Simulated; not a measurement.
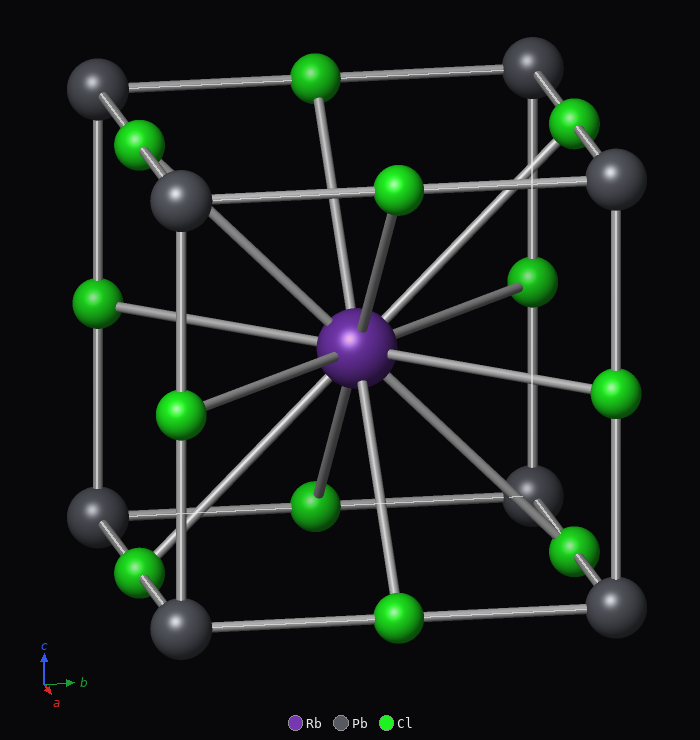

A ball-and-stick rendering, viewed slightly off an axis. One conventional unit cell is framed, with atoms on its boundary repeated.

RbPbCl₃, cubic perovskite, space group Pm-3m (No. 221), a = 5.618 Å, b = 5.618 Å, c = 5.618 Å, α = 90.00°, β = 90.00°, γ = 90.00°. The model was built from a structure listed in the Materials Project. Earlier steps of the study, as a rule a relaxation of our own, may have changed the cell and positions, so they can lie some per cent off the listed ones. It was the input of a calculation with the program.

This one geometry was computed with an electronic-structure code (DFT, plane waves, PAW) at six levels of theory: HSE06, LDA, r2SCAN, PBE with spin-orbit coupling, PBE and PBE0.

> Which level gives the highest pressure at this volume, and what does that say about its equilibrium volume?

Highest: HSE06 (0.9 GPa), PBE with spin-orbit coupling (1.2 GPa), PBE (1.3 GPa) and PBE0 (0.9 GPa), which points to the largest equilibrium volume. Lowest, with the smallest volume: LDA (-1.4 GPa). Levels within 0.5 GPa of each other can't be told apart.

> How does the band gap change with the level of theory?

PBE with spin-orbit coupling: a gap of 0.74 eV, direct; LDA: a gap of 1.80 eV, direct; PBE: a gap of 1.99 eV, direct; r2SCAN: a gap of 2.36 eV, direct; HSE06: a gap of 2.67 eV, direct; PBE0: a gap of 3.32 eV, direct.

> Collect the results in a table.

| level | cutoff (eV) | k-mesh of the run's cell | gap (eV) | pressure (GPa) |
| --- | --- | --- | --- | --- |
| HSE06 | 420 | 4×4×4 | 2.67 | 0.9 |
| LDA | 420 | 4×4×4 | 1.80 | -1.4 |
| r2SCAN | 500 | 4×4×4 | 2.36 | 0.6 |
| PBE with spin-orbit coupling | 420 | 4×4×4 | 0.74 | 1.2 |
| PBE | 420 | 4×4×4 | 1.99 | 1.3 |
| PBE0 | 420 | 4×4×4 | 3.32 | 0.9 |

Gaps are taken on the k-mesh, the band path or extra points of each run.

Run times: 6 timed runs behind this (inputs of 5 atoms) took 2.7 to 94 s of wall time each (median 11 s), on 4 threads of Arm Neoverse N1. Of these: LDA single point, 2.7 s; PBE band structure, 4.9 s; r2SCAN single point, 6.3 s; PBE0 single point, 92 s; HSE06 single point, 94 s. Launch command: `dft run input.yaml --threads 4 --pin off --max-ram 5529MiB --backend cpu --events-out ev --progress --plain --runs-dir out`. This isn't a like-for-like benchmark. The hosts were shared with other jobs. The program was a development build.
